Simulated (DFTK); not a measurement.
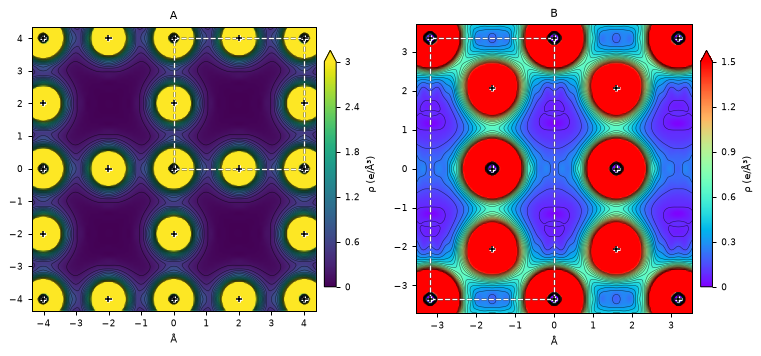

The valence charge density (pseudo) of 2 systems, each on a plane through atoms (crosses mark nuclei in the plane).

All numbers below come from Kohn-Sham DFT of a periodic cell, PBE, dojo.nc.sr.PBE.v0_4_1.standard.upf (DFTK).

System 1: ScF3, the (100) plane of the conventional cell. Space group Pm-3m; computed pressure about 3 GPa in this cell.

```cif
data_structure
_symmetry_space_group_name_H-M 'P 1'
_symmetry_Int_Tables_number 1
_cell_length_a 4.0125
_cell_length_b 4.0125
_cell_length_c 4.0125
_cell_angle_alpha 90.000
_cell_angle_beta 90.000
_cell_angle_gamma 90.000
_cell_volume 64.60
loop_
_atom_site_label
_atom_site_type_symbol
_atom_site_fract_x
_atom_site_fract_y
_atom_site_fract_z
_atom_site_occupancy
Sc1 Sc 0.00000 0.00000 0.00000 1
F1 F 0.00000 0.00000 0.50000 1
F2 F 0.00000 0.50000 0.00000 1
F3 F 0.50000 0.00000 0.00000 1
```

System 2: SnO2, the (11̄0) plane of the conventional cell. Space group P4₂/mnm; computed pressure about 12 GPa in this cell.

```xyz
6
Lattice="4.7380 0.0000 0.0000 0.0000 4.7380 0.0000 0.0000 0.0000 3.1865" Properties=species:S:1:pos:R:3 pbc="T T T"
Sn    2.3690    2.3690    1.5933
Sn    0.0000    0.0000    0.0000
O     3.8240    0.9140    1.5933
O     3.2830    3.2830    0.0000
O     0.9140    3.8240    1.5933
O     1.4550    1.4550    0.0000
```

Match each panel to its system.

Panel A is system 1, ScF3: the plane holds Sc and F. Sc–F (2.01 Å): the density is about 0.62 e/Å³ at the midpoint, with its minimum of 0.49 e/Å³ about 1.1 Å from Sc. Panel B is system 2, SnO2: the plane holds Sn and O. Sn–O (2.05 Å): the density is about 0.66 e/Å³ at the midpoint.

Of two timed runs behind this (PBE single point; inputs of 4 to 6 atoms), the shorter took 3.2 min of wall time and the longer 6.2 min, on one thread of Intel Xeon 6975P-C (Granite Rapids) or Intel Xeon Platinum 8375C (Ice Lake). Launch command: `julia --threads=1 run.jl`. The hosts were shared, so the times are rough.
